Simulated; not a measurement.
**Run report: Ba$_{2}$LaNbO$_{6}$, single-point calculation**

- system: Ba$_{2}$LaNbO$_{6}$ (10 atoms in the cell)
- method: DFT PBEsol, scalar-relativistic, plane waves, PAW, no spin polarisation

The structure derives from a Materials Project entry.

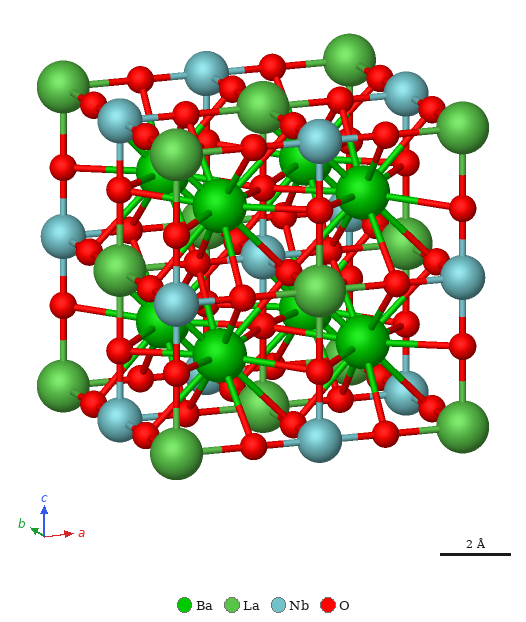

*The structure as given in the input (ball-and-stick view of the cell 4 times as large as that of the calculation, set on its symmetry axes, seen slightly off an axis).*

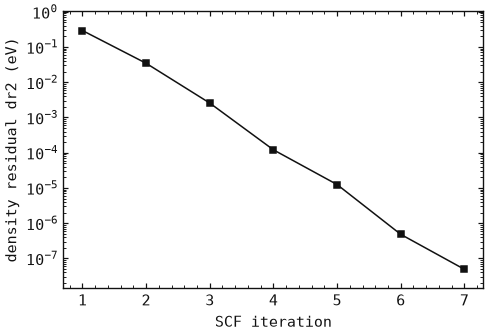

*Convergence of the self-consistent field: density residual dr2 against the SCF iteration.*

The residual falls at every step.

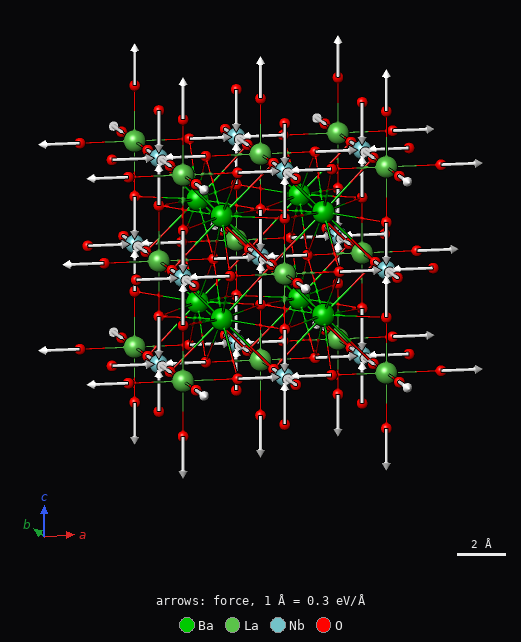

*Forces on the atoms as white arrows (ball-and-stick view of the cell 4 times as large as that of the calculation, set on its symmetry axes, seen slightly off an axis; bonded neighbours outside the cell are drawn too).*

The largest act on all 6 O atoms (0.56 eV/Å). Atoms are counted from 1 in the order of the input and aren't labelled in the picture. The geometry is not a stationary point of this energy.

These pictures come from the run below.

Input
```yaml
crystal:
  lattice:
    - [0.0, 4.40610328, 4.40610328]
    - [4.40610328, 0.0, 4.40610328]
    - [4.40610328, 4.40610328, 0.0]
  atoms:
    - { symbol: Ba, position: [0.25, 0.25, 0.25] }
    - { symbol: Ba, position: [0.75, 0.75, 0.75] }
    - { symbol: La, position: [0.0, 0.0, 0.0] }
    - { symbol: Nb, position: [0.5, 0.5, 0.5] }
    - { symbol: O, position: [0.73058696, 0.26941304, 0.26941304] }
    - { symbol: O, position: [0.26941304, 0.73058696, 0.73058696] }
    - { symbol: O, position: [0.26941304, 0.73058696, 0.26941304] }
    - { symbol: O, position: [0.73058696, 0.26941304, 0.73058696] }
    - { symbol: O, position: [0.26941304, 0.26941304, 0.73058696] }
    - { symbol: O, position: [0.73058696, 0.73058696, 0.26941304] }
basis:
  ecutwfc: 420
kpoints:
  mp_grid: { grid: [4, 4, 4] }
hamiltonian:
  xc: pbesol
scf:
  occupations: { method: gaussian, width: 0.1 }
output:
  forces: true
  stress: true
  eigenvalues: true
```

Command:
```bash
dft run input.yaml --threads 8 --pin off --max-ram 14336MiB --backend cpu --events-out ev --progress --plain --runs-dir out
```

What the program printed
```
Engine: dft, aarch64-unknown-linux-gnu
Pseudopotentials: kind: paw
Pseudopotential: Ba, paw, valence charge 10, recommended cutoff 420 eV (normal), Ba.paw
Pseudopotential: La, paw, valence charge 11, recommended cutoff 420 eV (normal), La.paw
Pseudopotential: Nb, paw, valence charge 13, recommended cutoff 420 eV (normal), Nb.paw
Pseudopotential: O, paw, valence charge 6, recommended cutoff 420 eV (normal), O.paw
Functional definition: PBEsol
  exchange = pbesol_x
  correlation = pbesol_c
Crystal: 10 atoms, lattice volume = 171.078 Å³
Basis set: ecut = 420 eV, 3383 PW (Γ), exchange–correlation on 90×90×90 points (8 copies of the dense FFT grid, shifted against one another)
Bands: 50, of which v1, the nominal top of the filled ones, is band 40 counted from 1 (39 counted from 0)
Symmetry: 48 space group operations
Space group: Fm-3m (ITA 225), of the structure as read, at distance tolerance 5.6e-5 Å
k-points: 8 of 64
Non-local potential: Ba, projectors of the file, l = 0: 3, l = 1: 2, l = 2: 2, l = 3: 2
Non-local potential: La, projectors of the file, l = 0: 3, l = 1: 2, l = 2: 2, l = 3: 3
Non-local potential: Nb, projectors of the file, l = 0: 3, l = 1: 2, l = 2: 2, l = 3: 1
Non-local potential: O, projectors of the file, l = 0: 2, l = 1: 2, l = 2: 1
PAW form: soft (Blöchl's): semilocal exchange-correlation on the pseudo side does not see the compensation charge
PAW frozen core: Ba, regenerated for the run's functional, and the local potential with it (the file was generated under x = pbe(κ = 0.804, μ = 0.2195149727645171), c = pbe(β = 0.06672455060314922))
PAW frozen core: La, regenerated for the run's functional, and the local potential with it (the file was generated under x = pbe(κ = 0.804, μ = 0.2195149727645171), c = pbe(β = 0.06672455060314922))
PAW frozen core: Nb, regenerated for the run's functional, and the local potential with it (the file was generated under x = pbe(κ = 0.804, μ = 0.2195149727645171), c = pbe(β = 0.06672455060314922))
PAW frozen core: O, regenerated for the run's functional, and the local potential with it (the file was generated under x = pbe(κ = 0.804, μ = 0.2195149727645171), c = pbe(β = 0.06672455060314922))
PAW one-centre angular grid: Ba, 194 points (default); XC on 64 Gauss nodes
PAW one-centre angular grid: La, 590 points (default); XC on 64 Gauss nodes
PAW one-centre angular grid: Nb, 590 points (default); XC on 64 Gauss nodes
PAW one-centre angular grid: O, 110 points (default); XC on 64 Gauss nodes
Initial density: superposition of atomic densities (neutral atoms: chi_scale 0, normalization atom), corrected by the library's trained network
Initial wavefunctions: pseudopotential atomic-orbital guess
Functional: x = pbesol(κ = 0.804, μ = 0.12345679012345678), c = pbesol(β = 0.046)
SCF iter   1: F=—  HF=-25762.084702 eV  |F-HF|=—  |Δ(HF+E_count)|=         —  Δρ=1.40e-2  dr2=2.94e-1  ethr=1.77e-3  ⟨swp⟩=9.5  Hψ=1945  notcnv=0
preconditioner: auto → Resta (q_TF=auto, 2.404 Å⁻¹)  ε∞=4.8  [insulator: Δε(μ)=2.708 eV  Ē_g=11.825 eV  σ=0.100 eV  W_gap=1.00  n_scr=50 (ndim 8)  ℏωp=23.1 eV  f_vac=0.003  D(μ)=0.00/eV (n_scr^D=0)  ε∞_Penn≈4.8]
SCF iter   2: F=—  HF=-25762.024186 eV  |F-HF|=—  |Δ(HF+E_count)|=   6.05e-2  Δρ=4.71e-3  dr2=3.46e-2  ethr=3.67e-4  ⟨swp⟩=2.4  Hψ=772  notcnv=0  defer=32
SCF iter   3: F=—  HF=-25762.017513 eV  |F-HF|=—  |Δ(HF+E_count)|=   6.67e-3  Δρ=1.13e-3  dr2=2.57e-3  ethr=4.32e-5  ⟨swp⟩=2.2  Hψ=643  notcnv=0  defer=16
automatic band count: iteration 3 solves 48 bands in place of 50: the levels show a gap, and the empty bands left out lie too high to hold charge; the band table lists the bands solved (type scf.n_extra_bands for more)
SCF iter   4: F=—  HF=-25762.017243 eV  |F-HF|=—  |Δ(HF+E_count)|=   2.70e-4  Δρ=3.18e-4  dr2=1.21e-4  ethr=3.21e-6  ⟨swp⟩=2.2  Hψ=685  notcnv=0  defer=16
SCF iter   5: F=—  HF=-25762.017263 eV  |F-HF|=—  |Δ(HF+E_count)|=   2.02e-5  Δρ=7.05e-5  dr2=1.25e-5  ethr=1.51e-7  ⟨swp⟩=2.0  Hψ=509  notcnv=0  defer=16
SCF iter   6: F=—  HF=-25762.017385 eV  |F-HF|=—  |Δ(HF+E_count)|=   1.21e-4  Δρ=1.80e-5  dr2=4.83e-7  ethr=1.56e-8  ⟨swp⟩=2.0  Hψ=677  notcnv=0  defer=15
SCF iter   7: F=-25762.017385 eV  HF=-25762.017385 eV  |F-HF|=1.13e-8  |Δ(HF+E_count)|=   4.33e-7  Δρ=4.43e-6  dr2=4.91e-8  ethr=1.25e-10  ⟨swp⟩=14.8  Hψ=1981  notcnv=0
SCF 1 converged in 7 iterations: F = -25762.017385 eV  dr2 = 4.91e-8
  greatest PAW one-centre occupation: 0.998 electrons in one spin orbital (limit 2), on the Nb atom at site 3 (counted from 0), in its partial waves of l = 0
SCF converged after 7 iterations
Free energy (F): -25762.017385 eV
Harris-Foulkes:  -25762.017385 eV  (|F-HF|=1.13e-8)
Internal energy: -25762.017385 eV  (E = F + TS)
E sigma→0 (E₀):  -25762.017385 eV
Fermi energy:    9.868138 eV
--- Per-component energies (eV) ---
  E_band       = -238.264953
  E_kinetic    = 1962.835111
  E_local      = -4188.916114  (includes V_loc(G=0)·N_el)
  E_nonlocal   = 618.185792
  E_hartree    = 1510.248440
  E_xc         = -1084.977926
  E_vxc        = -1193.354300  (∫ρ·V_xc dr)
  E_paw        = -19537.768767  (= ΣΔE_a)
  E_vpaw       = -457.539866  (= ΣTr[D̂ρ^β])
  E_aug_tail   = 0.014526  (compensation charges beyond the density's cutoff)
  E_ewald      = -5042.511257
  E_core_change = 0.872812  (= ΣΔE_core)
  E_smearing   = -0.000000  (= −TS)
  E_closure    = -0.000000  (closes the sum)
  Σ components = -25762.017385   (vs F -25762.017385, Δ=0.00e0)
--- Forces (eV/Å), atoms counted from 1 ---
  atom   1  Ba     0.00000000     0.00000000     0.00000000
  atom   2  Ba     0.00000000     0.00000000    -0.00000000
  atom   3  La    -0.00000000    -0.00000000     0.00000000
  atom   4  Nb     0.00000000     0.00000000     0.00000000
  atom   5  O      0.56481171    -0.00000000    -0.00000000
  atom   6  O     -0.56481171     0.00000000    -0.00000000
  atom   7  O      0.00000000     0.56481171    -0.00000000
  atom   8  O     -0.00000000    -0.56481171    -0.00000000
  atom   9  O      0.00000000    -0.00000000     0.56481171
  atom  10  O     -0.00000000     0.00000000    -0.56481171
  max |Σ_I F_I| component: 1.10e-16 eV/Å
--- Stress (GPa, compression-positive) ---
       -7.470994       0.000000      -0.000000
       -0.000000      -7.470994      -0.000000
       -0.000000       0.000000      -7.470994
  P = ⅓ Tr σ = -7.4710 GPa (-74.710 kbar)
--- Band table (eV; the first three rows and the last of 8) ---
  k-point 0: bands = ["-45.9617", "-22.1062", "-22.1062", "-22.1062", "-20.7969", "-17.4998", "-17.4445", "-7.6637", "-7.6637", "-7.6637", "-7.5866", "-7.3996", "-7.3996", "-3.9241", "-3.9241", "-3.9241", "-2.8784", "-2.8784", "-2.8784", "-2.4966", "-2.4966", "-2.4966", "4.7929", "4.7929", "5.5729", "5.6099", "5.6099", "5.6099", "7.2553", "7.2553", "7.2553", "7.4808", "7.4808", "7.4808", "8.1544", "8.1544", "8.1544", "8.4104", "8.4104", "8.4104", "11.3613", "11.3613", "11.3613", "12.5804", "12.5805", "13.0082", "13.5767", "13.5767"]
  k-point 1: bands = ["-45.9617", "-22.1070", "-22.1062", "-22.1062", "-20.7949", "-17.4920", "-17.4525", "-8.0575", "-7.8643", "-7.8643", "-7.1683", "-7.1547", "-7.1547", "-4.0218", "-3.9985", "-3.9985", "-2.8039", "-2.8039", "-2.7067", "-2.5365", "-2.5365", "-2.4881", "5.1743", "5.1743", "5.4219", "5.6277", "5.6277", "5.8922", "6.7185", "7.0372", "7.0372", "7.1532", "7.1532", "7.5909", "7.7490", "7.7776", "7.7776", "8.2083", "8.2083", "8.2738", "11.7149", "11.7281", "11.7281", "13.1955", "13.1955", "13.6040", "13.7997", "13.7997"]
  k-point 2: bands = ["-45.9617", "-22.1078", "-22.1062", "-22.1062", "-20.7929", "-17.4742", "-17.4705", "-8.2379", "-7.9750", "-7.9750", "-6.9968", "-6.9968", "-6.9498", "-4.1473", "-4.0751", "-4.0751", "-2.6630", "-2.6630", "-2.6418", "-2.6418", "-2.5000", "-2.4894", "5.3579", "5.6450", "5.6450", "5.9400", "5.9400", "5.9822", "6.3969", "6.3969", "6.5282", "6.7729", "6.7729", "7.1712", "7.6005", "7.6005", "7.7831", "7.9902", "7.9902", "8.0550", "12.0719", "12.0719", "12.1637", "13.7301", "13.7543", "13.7543", "14.1794", "14.2225"]
  k-point 7: bands = ["-45.9617", "-22.1067", "-22.1067", "-22.1067", "-20.7932", "-17.4722", "-17.4722", "-8.1508", "-7.6984", "-7.6984", "-7.5720", "-7.3660", "-7.0181", "-4.0856", "-3.8355", "-3.8355", "-2.6048", "-2.6048", "-2.5926", "-2.5654", "-2.5249", "-2.5192", "4.9694", "5.0177", "5.2632", "5.2632", "5.7325", "6.1679", "6.3558", "6.5615", "6.5615", "7.1369", "7.1369", "7.2171", "7.4053", "7.4495", "7.9318", "7.9318", "8.2804", "8.2804", "11.9941", "11.9941", "12.6236", "13.8726", "14.2127", "14.2290", "14.2343", "14.2343"]
```

Key numbers

- outcome: converged
- space group (tolerance 0.01 Å): Fm-3m (225)
- electrons treated: 80
- free energy: −25762.0174 eV
- Fermi energy: 9.868 eV
- gap on the k-point mesh: 2.92 eV
- pressure: −7.47 GPa
- largest force (length of the vector): 0.565 eV/Å
- hardware: 8 threads of Arm Neoverse V1, 24 GiB of memory available, shared host
- wall time: 1.2 s (CPU time 7.1 s)
- peak memory: 0.69 GiB

Notes

The cell is under a tension of 7.5 GPa at this level, so it is not at its equilibrium volume.
